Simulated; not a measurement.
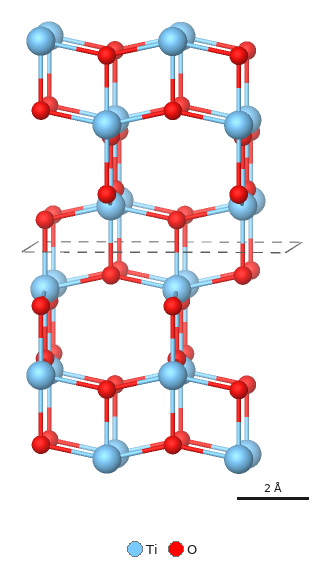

A scan of solid TiO2 (I4_1/amd): the crystal is pulled apart rigidly along the normal of the (0 0 1) plane of the conventional cell, at a cut between a plane of O below and one of O above, 1.58 Å apart. One cut stands in each cell, which starts 9.5 Å high; nothing is relaxed, and the dashed outline marks the cut. The picture shows the perfect crystal around the cut (dashed). The picture is a ball-and-stick view of the layers on both sides of the cut, seen from the side, nearly along the cut plane.

The calculation used an electronic-structure code, DFT PBEsol, scalar-relativistic, plane waves, PAW. (plane-wave cutoff 420 eV; k-point mesh 7 × 7 × 3; occupations gaussian; smearing width 0.05 eV; no spin polarisation). Energies (free energies at the smearing named) are counted from the relaxed crystal.

Input file:
```yaml
crystal:
  lattice:
    - [-3.7706690482, 0.0, 0.0]
    - [0.0, -3.7706690482, 0.0]
    - [0.0, 0.0, 9.5463353315]
  atoms:
    - { symbol: Ti, position: [0.0, 0.0, 0.0] }
    - { symbol: Ti, position: [0.5, 0.5, 0.5] }
    - { symbol: Ti, position: [0.5, 0.0, 0.75] }
    - { symbol: Ti, position: [0.0, 0.5, 0.25] }
    - { symbol: O, position: [0.5, 0.5, 0.7076196678] }
    - { symbol: O, position: [1.0, 1.0, 0.2076196678] }
    - { symbol: O, position: [0.5, 0.0, 0.9576196678] }
    - { symbol: O, position: [0.0, 0.5, 0.4576196678] }
    - { symbol: O, position: [0.5, 0.0, 0.5423803322] }
    - { symbol: O, position: [0.0, 0.5, 0.0423803322] }
    - { symbol: O, position: [0.5, 0.5, 0.2923803322] }
    - { symbol: O, position: [1.0, 1.0, 0.7923803322] }
basis:
  ecutwfc: 420
kpoints:
  mp_grid: { grid: [7, 7, 3] }
hamiltonian:
  xc: pbesol
scf:
  occupations: { method: gaussian, width: 0.05 }
output:
  forces: true
  stress: true
  eigenvalues: true
  write_density: true
  write_potential: true
  elf: true
  volumetric_format: npy
```

Launched with:
```bash
dft run input.yaml --threads 2 --pin off --max-ram 5120MiB --backend cpu --events-out ev --progress --plain --runs-dir out
```

Question: What energies does the calculation give (the opening: −0.30, −0.15, 0.00, 0.25, 0.50, 0.75, 1.00, 1.50, 2.00, 3.00, 4.50, 6.00 Å)?

Answer:
| opening (Å) | ΔE per area (J/m²) |
| --- | --- |
| −0.30 | 1.530 |
| −0.15 | 0.281 |
| 0.00 | 0.000 |
| 0.25 | 0.369 |
| 0.50 | 0.962 |
| 0.75 | 1.464 |
| 1.00 | 1.823 |
| 1.50 | 2.223 |
| 2.00 | 2.390 |
| 3.00 | 2.486 |
| 4.50 | 2.504 |
| 6.00 | 2.506 |

At the widest opening, 6.00 Å, the energy has risen by 2.506 J/m², where the curve has levelled off: this is the ideal work of separation, the sum of the two unrelaxed surface energies of a slab 9.5 Å thick. The steepest rise lies between 0.25 Å and 0.50 Å, with a mean traction of about 24 GPa. Pressing the cut together by 0.30 Å costs 1.530 J/m².

Time and hardware: 12 of the runs behind this (PBEsol single point; inputs of 12 atoms) took 6.5 to 16 s of wall time each (median 9.8 s), on 2 threads of Intel Xeon Platinum 8259CL (Skylake/Cascade Lake). The hosts were shared, and the program was a development build.
